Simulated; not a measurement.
## Run report: SiO$_{2}$, geometry relaxation (part 3 of 3)

Continued. System: SiO$_{2}$ (P2₁2₁2₁, 24 atoms in the cell). Method: DFT r2SCAN, scalar-relativistic, plane waves, PAW; cutoff 500 eV, 4×4×4 k-mesh, Gaussian smearing of 0.02 eV. The structure derives from an entry of the Crystallography Open Database. The run did not end well. It belongs to a series of runs on one base structure; here: the database's cell, atoms relaxed.

Geometry of the input (Å; fractional positions):
```
7.0900  0.0000  0.0000
0.0000  7.2200  0.0000
0.0000  0.0000  7.3000
Si 0.4750  0.4730  0.4680
Si 0.0250  0.5270  0.9680
Si 0.5250  0.9730  0.0320
Si 0.9750  0.0270  0.5320
Si 0.7280  0.7410  0.7340
Si 0.7720  0.2590  0.2340
Si 0.2720  0.2410  0.7660
Si 0.2280  0.7590  0.2660
O  0.6010  0.6250  0.5980
O  0.8990  0.3750  0.0980
O  0.3990  0.1250  0.9020
O  0.1010  0.8750  0.4020
O  0.0930  0.1150  0.6890
O  0.4070  0.8850  0.1890
O  0.9070  0.6150  0.8110
O  0.5930  0.3850  0.3110
O  0.1040  0.6850  0.0960
O  0.3960  0.3150  0.5960
O  0.8960  0.1850  0.4040
O  0.6040  0.8150  0.9040
O  0.6900  0.0800  0.1290
O  0.8100  0.9200  0.6290
O  0.3100  0.5800  0.3710
O  0.1900  0.4200  0.8710
```

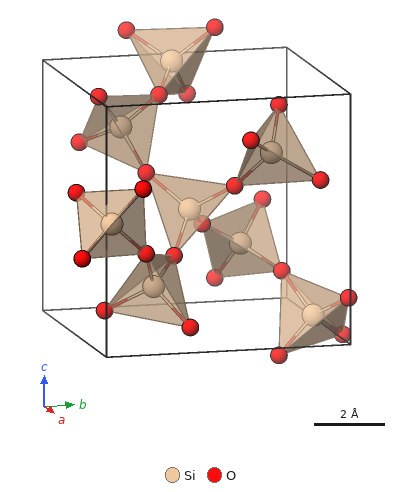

The geometry at step 9 of the log (polyhedral view of the cell of the calculation, seen slightly off an axis; polyhedra are completed across the faces of the cell).

**Trajectory as extended XYZ, continued**
```
24
Lattice="7.0900 0.0000 0.0000 0.0000 7.2200 0.0000 0.0000 0.0000 7.3000" Properties=species:S:1:pos:R:3:forces:R:3 step=5 energy=-14240.44298
Si    3.4254    3.4302    3.4430   -0.0030  -0.0029  -0.0002
Si    0.1196    3.7898    7.0930    0.0030   0.0029  -0.0002
Si    3.6646    7.0402    0.2070    0.0030  -0.0029   0.0002
Si    6.9704    0.1798    3.8570   -0.0030   0.0029   0.0002
Si    5.1374    5.3654    5.3308   -0.0061   0.0056   0.0004
Si    5.4976    1.8546    1.6808    0.0061  -0.0056   0.0004
Si    1.9526    1.7554    5.6192    0.0061   0.0056  -0.0004
Si    1.5924    5.4646    1.9692   -0.0061  -0.0056  -0.0004
O     4.2835    4.4939    4.2875    0.0017   0.0008  -0.0037
O     6.3515    2.7262    0.6375   -0.0017  -0.0008  -0.0037
O     2.8065    0.8839    6.6625   -0.0017   0.0008   0.0037
O     0.7385    6.3361    3.0125    0.0017  -0.0008   0.0037
O     0.7678    0.8392    5.0277    0.0038   0.0021   0.0007
O     2.7772    6.3808    1.3777   -0.0038  -0.0021   0.0007
O     6.3222    4.4492    5.9223   -0.0038   0.0021  -0.0007
O     4.3128    2.7708    2.2723    0.0038  -0.0021  -0.0007
O     0.6461    4.9665    0.7616   -0.0016  -0.0036   0.0029
O     2.8989    2.2535    4.4116    0.0016   0.0036   0.0029
O     6.4439    1.3565    2.8884    0.0016  -0.0036  -0.0029
O     4.1911    5.8635    6.5384   -0.0016   0.0036  -0.0029
O     4.9118    0.5700    0.9009   -0.0008  -0.0015   0.0011
O     5.7232    6.6500    4.5509    0.0008   0.0015   0.0011
O     2.1782    4.1800    2.7491    0.0008  -0.0015  -0.0011
O     1.3668    3.0400    6.3991   -0.0008   0.0015  -0.0011
24
Lattice="7.0900 0.0000 0.0000 0.0000 7.2200 0.0000 0.0000 0.0000 7.3000" Properties=species:S:1:pos:R:3:forces:R:3 step=6 energy=-14240.43992 accepted=F
Si    3.4813    3.4276    3.4439   -0.1000  -0.0258  -0.0333
Si    0.0637    3.7924    7.0939    0.1000   0.0258  -0.0333
Si    3.6087    7.0376    0.2061    0.1000  -0.0258   0.0333
Si    7.0263    0.1824    3.8561   -0.1000   0.0258   0.0333
Si    5.1205    5.4263    5.3048   -0.1364   0.0764  -0.0505
Si    5.5145    1.7937    1.6548    0.1364  -0.0764  -0.0505
Si    1.9695    1.8163    5.6452    0.1364   0.0764   0.0505
Si    1.5755    5.4037    1.9952   -0.1364  -0.0764   0.0505
O     4.3279    4.5735    4.1920    0.0267  -0.0385   0.0266
O     6.3071    2.6465    0.5420   -0.0267   0.0385   0.0266
O     2.7621    0.9635    6.7580   -0.0267  -0.0385  -0.0266
O     0.7829    6.2565    3.1080    0.0267   0.0385  -0.0266
O     0.8192    0.8952    5.0012   -0.0184  -0.0423  -0.1002
O     2.7258    6.3248    1.3512    0.0184   0.0423  -0.1002
O     6.2708    4.5052    5.9488    0.0184  -0.0423   0.1002
O     4.3642    2.7148    2.2988   -0.0184   0.0423   0.1002
O     0.5419    4.9216    0.8482    0.0619  -0.0828  -0.0186
O     3.0031    2.2984    4.4982   -0.0619   0.0828  -0.0186
O     6.5481    1.3116    2.8018   -0.0619  -0.0828   0.0186
O     4.0869    5.9084    6.4518    0.0619   0.0828   0.0186
O     4.8876    0.4918    0.9318   -0.0784   0.0049  -0.0307
O     5.7474    6.7282    4.5818    0.0784  -0.0049  -0.0307
O     2.2024    4.1018    2.7182    0.0784   0.0049   0.0307
O     1.3426    3.1182    6.3682   -0.0784  -0.0049   0.0307
24
Lattice="7.0900 0.0000 0.0000 0.0000 7.2200 0.0000 0.0000 0.0000 7.3000" Properties=species:S:1:pos:R:3:forces:R:3 step=7 energy=-14240.44425
Si    3.4365    3.4289    3.4435   -0.0127  -0.0117  -0.0278
Si    0.1085    3.7911    7.0935    0.0127   0.0117  -0.0278
Si    3.6535    7.0389    0.2065    0.0127  -0.0117   0.0278
Si    6.9815    0.1811    3.8565   -0.0127   0.0117   0.0278
Si    5.1340    5.3776    5.3250   -0.0070   0.0030  -0.0076
Si    5.5010    1.8424    1.6750    0.0070  -0.0030  -0.0076
Si    1.9560    1.7676    5.6250    0.0070   0.0030   0.0076
Si    1.5890    5.4524    1.9750   -0.0070  -0.0030   0.0076
O     4.2945    4.5073    4.2684    0.0068   0.0136   0.0094
O     6.3405    2.7127    0.6184   -0.0068  -0.0136   0.0094
O     2.7955    0.8973    6.6816   -0.0068   0.0136  -0.0094
O     0.7495    6.3227    3.0316    0.0068  -0.0136  -0.0094
O     0.7774    0.8510    5.0226   -0.0113  -0.0037  -0.0177
O     2.7676    6.3690    1.3726    0.0113   0.0037  -0.0177
O     6.3126    4.4610    5.9274    0.0113  -0.0037   0.0177
O     4.3224    2.7590    2.2774   -0.0113   0.0037   0.0177
O     0.6264    4.9582    0.7785    0.0017  -0.0069   0.0108
O     2.9186    2.2618    4.4285   -0.0017   0.0069   0.0108
O     6.4636    1.3482    2.8715   -0.0017  -0.0069  -0.0108
O     4.1714    5.8718    6.5215    0.0017   0.0069  -0.0108
O     4.9069    0.5552    0.9051   -0.0030  -0.0036   0.0041
O     5.7281    6.6648    4.5551    0.0030   0.0036   0.0041
O     2.1831    4.1652    2.7449    0.0030  -0.0036  -0.0041
O     1.3619    3.0548    6.3949   -0.0030   0.0036  -0.0041
24
Lattice="7.0900 0.0000 0.0000 0.0000 7.2200 0.0000 0.0000 0.0000 7.3000" Properties=species:S:1:pos:R:3:forces:R:3 step=8 energy=-14240.44507
Si    3.4746    3.4250    3.4445   -0.0258  -0.0068  -0.0108
Si    0.0704    3.7950    7.0945    0.0258   0.0068  -0.0108
Si    3.6154    7.0350    0.2055    0.0258  -0.0068   0.0108
Si    7.0196    0.1850    3.8555   -0.0258   0.0068   0.0108
Si    5.1227    5.4208    5.3043   -0.0355  -0.0100  -0.0181
Si    5.5123    1.7992    1.6543    0.0355   0.0100  -0.0181
Si    1.9673    1.8108    5.6457    0.0355  -0.0100   0.0181
Si    1.5777    5.4092    1.9957   -0.0355   0.0100   0.0181
O     4.3325    4.5580    4.1996   -0.0118  -0.0203   0.0284
O     6.3025    2.6620    0.5496    0.0118   0.0203   0.0284
O     2.7575    0.9480    6.7504    0.0118  -0.0203  -0.0284
O     0.7875    6.2720    3.1004   -0.0118   0.0203  -0.0284
O     0.8108    0.8940    5.0021    0.0012   0.0023  -0.0457
O     2.7342    6.3260    1.3521   -0.0012  -0.0023  -0.0457
O     6.2792    4.5040    5.9479   -0.0012   0.0023   0.0457
O     4.3558    2.7160    2.2979    0.0012  -0.0023   0.0457
O     0.5565    4.9256    0.8414    0.0197  -0.0644  -0.0023
O     2.9885    2.2944    4.4914   -0.0197   0.0644  -0.0023
O     6.5335    1.3156    2.8086   -0.0197  -0.0644   0.0023
O     4.1015    5.9044    6.4586    0.0197   0.0644   0.0023
O     4.8892    0.5020    0.9229   -0.0350  -0.0091  -0.0175
O     5.7458    6.7180    4.5729    0.0350   0.0091  -0.0175
O     2.2008    4.1120    2.7271    0.0350  -0.0091   0.0175
O     1.3442    3.1080    6.3771   -0.0350   0.0091   0.0175
24
Lattice="7.0900 0.0000 0.0000 0.0000 7.2200 0.0000 0.0000 0.0000 7.3000" Properties=species:S:1:pos:R:3:forces:R:3 step=9 energy=-14240.44616
Si    3.4561    3.4256    3.4444    0.0163   0.0101   0.0067
Si    0.0889    3.7944    7.0944   -0.0163  -0.0101   0.0067
Si    3.6339    7.0356    0.2056   -0.0163   0.0101  -0.0067
Si    7.0011    0.1844    3.8556    0.0163  -0.0101  -0.0067
Si    5.1290    5.4009    5.3130   -0.0022  -0.0251  -0.0057
Si    5.5060    1.8191    1.6630    0.0022   0.0251  -0.0057
Si    1.9610    1.7909    5.6370    0.0022  -0.0251   0.0057
Si    1.5840    5.4291    1.9870   -0.0022   0.0251   0.0057
O     4.3190    4.5314    4.2314   -0.0250  -0.0100   0.0042
O     6.3160    2.6886    0.5814    0.0250   0.0100   0.0042
O     2.7710    0.9214    6.7186    0.0250  -0.0100  -0.0042
O     0.7740    6.2986    3.0686   -0.0250   0.0100  -0.0042
O     0.7931    0.8766    5.0103    0.0044   0.0145  -0.0053
O     2.7519    6.3434    1.3603   -0.0044  -0.0145  -0.0053
O     6.2969    4.4866    5.9397   -0.0044   0.0145   0.0053
O     4.3381    2.7334    2.2897    0.0044  -0.0145   0.0053
O     0.5905    4.9403    0.8133    0.0021  -0.0235   0.0123
O     2.9545    2.2797    4.4633   -0.0021   0.0235   0.0123
O     6.4995    1.3303    2.8367   -0.0021  -0.0235  -0.0123
O     4.1355    5.8897    6.4867    0.0021   0.0235  -0.0123
O     4.8971    0.5272    0.9127   -0.0025  -0.0052  -0.0027
O     5.7379    6.6928    4.5627    0.0025   0.0052  -0.0027
O     2.1929    4.1372    2.7373    0.0025  -0.0052   0.0027
O     1.3521    3.0828    6.3873   -0.0025   0.0052   0.0027
24
Lattice="7.0900 0.0000 0.0000 0.0000 7.2200 0.0000 0.0000 0.0000 7.3000" Properties=species:S:1:pos:R:3:forces:R:3 step=10 energy=-14240.44704
Si    3.4661    3.4273    3.4472   -0.0315  -0.0315  -0.0378
Si    0.0789    3.7927    7.0972    0.0315   0.0315  -0.0378
Si    3.6239    7.0373    0.2028    0.0315  -0.0315   0.0378
Si    7.0111    0.1827    3.8528   -0.0315   0.0315   0.0378
Si    5.1271    5.4103    5.3093   -0.0067   0.0221   0.0006
Si    5.5079    1.8097    1.6593    0.0067  -0.0221   0.0006
Si    1.9629    1.8003    5.6407    0.0067   0.0221  -0.0006
Si    1.5821    5.4197    1.9907   -0.0067  -0.0221  -0.0006
O     4.3242    4.5428    4.2213    0.0234   0.0241   0.0115
O     6.3108    2.6772    0.5713   -0.0234  -0.0241   0.0115
O     2.7658    0.9328    6.7287   -0.0234   0.0241  -0.0115
O     0.7792    6.2872    3.0787    0.0234  -0.0241  -0.0115
O     0.8029    0.8859    5.0016   -0.0106  -0.0060  -0.0176
O     2.7421    6.3341    1.3516    0.0106   0.0060  -0.0176
O     6.2871    4.4959    5.9484    0.0106  -0.0060   0.0176
O     4.3479    2.7241    2.2984   -0.0106   0.0060   0.0176
O     0.5759    4.9276    0.8295    0.0102   0.0049   0.0170
O     2.9691    2.2924    4.4794   -0.0102  -0.0049   0.0170
O     6.5141    1.3176    2.8205   -0.0102   0.0049  -0.0170
O     4.1209    5.9024    6.4706    0.0102  -0.0049  -0.0170
O     4.8914    0.5176    0.9141   -0.0082   0.0159   0.0144
O     5.7436    6.7024    4.5641    0.0082  -0.0159   0.0144
O     2.1986    4.1276    2.7359    0.0082   0.0159  -0.0144
O     1.3464    3.0924    6.3859   -0.0082  -0.0159  -0.0144
24
Lattice="7.0900 0.0000 0.0000 0.0000 7.2200 0.0000 0.0000 0.0000 7.3000" Properties=species:S:1:pos:R:3:forces:R:3 step=11 energy=-14240.44790
Si    3.4765    3.4280    3.4484   -0.0076  -0.0079  -0.0024
Si    0.0685    3.7920    7.0984    0.0076   0.0079  -0.0024
Si    3.6135    7.0380    0.2016    0.0076  -0.0079   0.0024
Si    7.0215    0.1820    3.8516   -0.0076   0.0079   0.0024
Si    5.1249    5.4226    5.3053   -0.0240  -0.0008  -0.0135
Si    5.5101    1.7974    1.6553    0.0240   0.0008  -0.0135
Si    1.9651    1.8126    5.6447    0.0240  -0.0008   0.0135
Si    1.5799    5.4074    1.9947   -0.0240   0.0008   0.0135
O     4.3334    4.5583    4.2052    0.0179   0.0003   0.0007
O     6.3016    2.6617    0.5552   -0.0179  -0.0003   0.0007
O     2.7566    0.9483    6.7448   -0.0179   0.0003  -0.0007
O     0.7884    6.2717    3.0948    0.0179  -0.0003  -0.0007
O     0.8139    0.8981    4.9909   -0.0003  -0.0070  -0.0061
O     2.7311    6.3219    1.3409    0.0003   0.0070  -0.0061
O     6.2761    4.5081    5.9591    0.0003  -0.0070   0.0061
O     4.3589    2.7119    2.3091   -0.0003   0.0070   0.0061
O     0.5582    4.9138    0.8486    0.0005  -0.0028  -0.0121
O     2.9868    2.3062    4.4986   -0.0005   0.0028  -0.0121
O     6.5318    1.3038    2.8014   -0.0005  -0.0028   0.0121
O     4.1032    5.9162    6.4514    0.0005   0.0028   0.0121
O     4.8837    0.5047    0.9211   -0.0197  -0.0025  -0.0047
O     5.7513    6.7153    4.5711    0.0197   0.0025  -0.0047
O     2.2063    4.1147    2.7289    0.0197  -0.0025   0.0047
O     1.3387    3.1053    6.3789   -0.0197   0.0025   0.0047
24
Lattice="7.0900 0.0000 0.0000 0.0000 7.2200 0.0000 0.0000 0.0000 7.3000" Properties=species:S:1:pos:R:3:forces:R:3 step=12 energy=-14240.44846
Si    3.4973    3.4288    3.4505    0.0028   0.0141   0.0178
Si    0.0477    3.7912    7.1005   -0.0028  -0.0141   0.0178
Si    3.5927    7.0388    0.1995   -0.0028   0.0141  -0.0178
Si    7.0423    0.1812    3.8495    0.0028  -0.0141  -0.0178
Si    5.1193    5.4443    5.2979   -0.0110  -0.0007  -0.0103
Si    5.5157    1.7757    1.6479    0.0110   0.0007  -0.0103
Si    1.9707    1.8343    5.6521    0.0110  -0.0007   0.0103
Si    1.5743    5.3857    2.0021   -0.0110   0.0007   0.0103
O     4.3509    4.5832    4.1780    0.0047  -0.0211  -0.0081
O     6.2841    2.6368    0.5280   -0.0047   0.0211  -0.0081
O     2.7391    0.9732    6.7720   -0.0047  -0.0211   0.0081
O     0.8059    6.2468    3.1220    0.0047   0.0211   0.0081
O     0.8353    0.9177    4.9741    0.0081  -0.0106  -0.0125
O     2.7097    6.3023    1.3241   -0.0081   0.0106  -0.0125
O     6.2547    4.5277    5.9759   -0.0081  -0.0106   0.0125
O     4.3803    2.6923    2.3258    0.0081   0.0106   0.0125
O     0.5276    4.8909    0.8788    0.0063  -0.0089  -0.0023
O     3.0174    2.3291    4.5288   -0.0063   0.0089  -0.0023
O     6.5624    1.2809    2.7712   -0.0063  -0.0089   0.0023
O     4.0726    5.9391    6.4212    0.0063   0.0089   0.0023
O     4.8676    0.4834    0.9310    0.0045   0.0074   0.0022
O     5.7674    6.7366    4.5810   -0.0045  -0.0074   0.0022
O     2.2224    4.0934    2.7190   -0.0045   0.0074  -0.0022
O     1.3226    3.1266    6.3690    0.0045  -0.0074  -0.0022
```

**Outcome**

| quantity | value |
| --- | --- |
| outcome | stopped at the time limit |
| space group (tolerance 0.01 Å) | P2₁2₁2₁ (19) |
| final cell | a = 7.090 Å, b = 7.220 Å, c = 7.300 Å, α = 90.00°, β = 90.00°, γ = 90.00° |
| wall time | 11 min (CPU time 42 min) |
| peak memory | 2.1 GiB |

The run was cut off by its time limit, so the output is incomplete. The program warns: the SCF threshold is looser than advised for the printed stress.

Hardware: 4 threads of Arm Neoverse V1. The host was shared, and the program was a development build.
